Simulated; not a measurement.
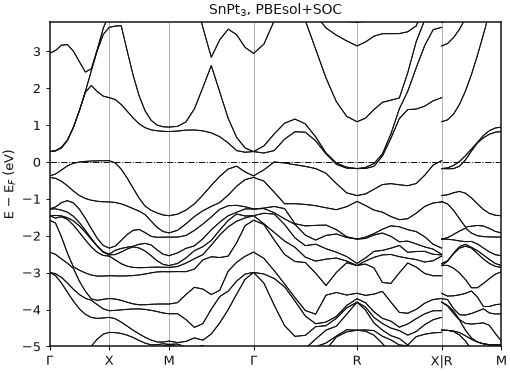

Band structure. Energies are counted from the Fermi level.

What lattice type does the k path imply?

Answer. A simple cubic lattice: the path Γ–X–M–Γ–R–X|R–M runs through the special points of its Brillouin zone.

System: SnPt₃, space group Pm-3m (No. 221), 4 atoms in the cell, SnPt3 type.

```cif
data_structure
_symmetry_space_group_name_H-M 'P 1'
_symmetry_Int_Tables_number 1
_cell_length_a 4.0000
_cell_length_b 4.0000
_cell_length_c 4.0000
_cell_angle_alpha 90.000
_cell_angle_beta 90.000
_cell_angle_gamma 90.000
_cell_volume 64.00
loop_
_atom_site_label
_atom_site_type_symbol
_atom_site_fract_x
_atom_site_fract_y
_atom_site_fract_z
_atom_site_occupancy
Sn1 Sn 0.00000 0.00000 0.00000 1
Pt1 Pt 0.00000 0.50000 0.50000 1
Pt2 Pt 0.50000 0.00000 0.50000 1
Pt3 Pt 0.50000 0.50000 0.00000 1
```

Computed with an electronic-structure code: DFT PBEsol, spin-orbit coupling, plane waves, PAW, 6×6×6 k mesh, 420 eV cutoff, Gaussian smearing of 0.05 eV.

Is there a gap at the Fermi level?

Answer. A metal: bands cross the Fermi level along this path.

By band count a gap could open at this filling. What closes it?

Answer. The last band that the electron count would fill rises to 0.04 eV above the Fermi level at X, leaving holes there, and the next band dips to 0.18 eV below it between R and M, holding electrons: an overlap of 0.22 eV, small enough to call it a semimetal.

Which levels at R lie nearest to the Fermi level?

Answer. At R the nearest levels lie 0.18 eV below and 1.09 eV above the Fermi level.

Time and hardware: the PBEsol single point with spin-orbit coupling behind this (4 atoms in its input) took 23 s of wall time on 8 threads of Arm Neoverse V2, with a peak memory of 1.1 GiB. Command: `dft run input.yaml --threads 8 --pin off --max-ram 15360MiB --backend cpu --events-out ev --progress --plain --runs-dir out`. The host was shared with other jobs. The program was a development build.
